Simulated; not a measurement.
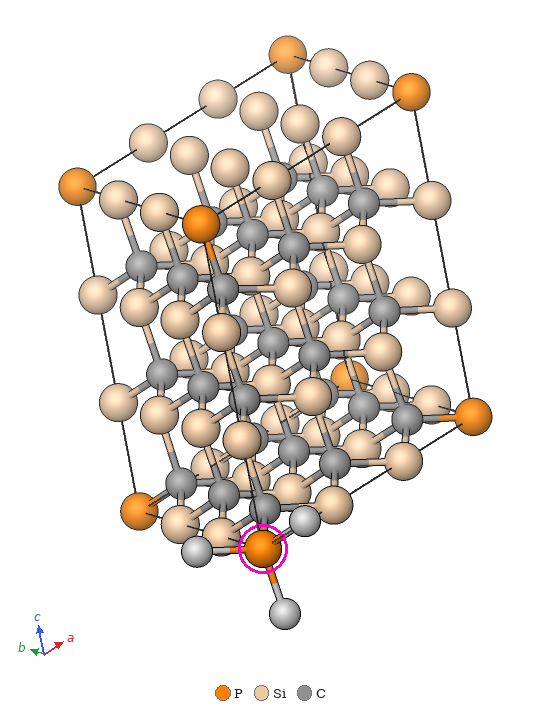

View slightly off an axis, drawn as a ball-and-stick model. Thin lines show the simulation cell, with boundary atoms drawn in all their periodic places. The neighbours of the ringed atom that lie outside the box are added in fainter colours.

Cell constants: a = 9.245 Å, b = 9.245 Å, c = 9.245 Å, α = 60.00°, β = 60.00°, γ = 60.00°.

Treated as bonds: C–P up to 2.12 Å, C–Si up to 2.17 Å (cut-off distances).

The composition is Si26PC27.

**What lattice type does the structure have?**

Face-centred cubic.

**What is the environment of the ringed atom?**

It is the only phosphorus atom in the cell, bonded to four C in a tetrahedral arrangement at about 1.8 Å.

**What are the neighbours of Si?**

Four C in a tetrahedral arrangement at about 1.9 Å.

**What extended units do the bonds make?**

The bonds build a three-dimensional framework.

The initial geometry was a structure as deposited in the Crystallography Open Database, repeated into a supercell with a point defect put in. The atoms were relaxed in a fixed cell with DFT, PBE, plane-wave PAW, scalar-relativistic, frozen cores.

Cost: the run behind this (54 atoms in its input) took 51 s of wall time on 4 threads of Intel Xeon Platinum 8259CL (Skylake/Cascade Lake), with a peak memory of 2.2 GiB. The host was shared, so the time is rough. The program was a development build.
